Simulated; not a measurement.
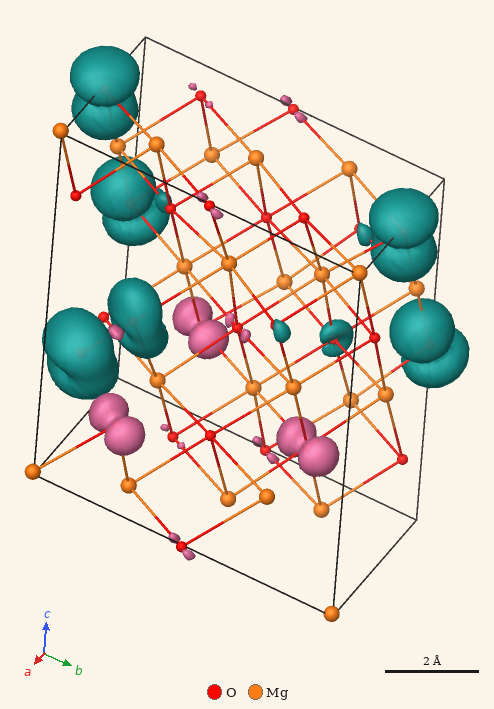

Figure 1: Mg15O17 (cell charge +1, with a compensating background) (cell with a defect). Isosurfaces of the spin density at +0.015 (teal) and −0.015 e/Å³ (pink), seen slightly off an axis. Sticks mark near contacts.

The SCF solution may not be the lowest one; the program warned that a starting moment wasn't kept; spin-polarised.

Computed with an electronic-structure code, DFT PBE, scalar-relativistic, plane waves, PAW.

Core electrons are frozen (PAW), and the valence fields are smoothed inside the atomic spheres.

Which atoms carry the moments, and with what signs?

The largest spin moments sit on O: +0.3 μB in one cell of 32 atoms, with smaller moments on other sites: O (up to +0.20 μB): with much of the spin spread outside that site. The cell of the calculation (32 atoms) carries 1.0 μB of net spin moment.

Timing: the PBE relaxation behind this (32 atoms in its input) took 7.4 min on 4 threads of Arm Neoverse V2, with a peak memory of 1.2 GiB. The host was shared with other jobs. The program was a development build.
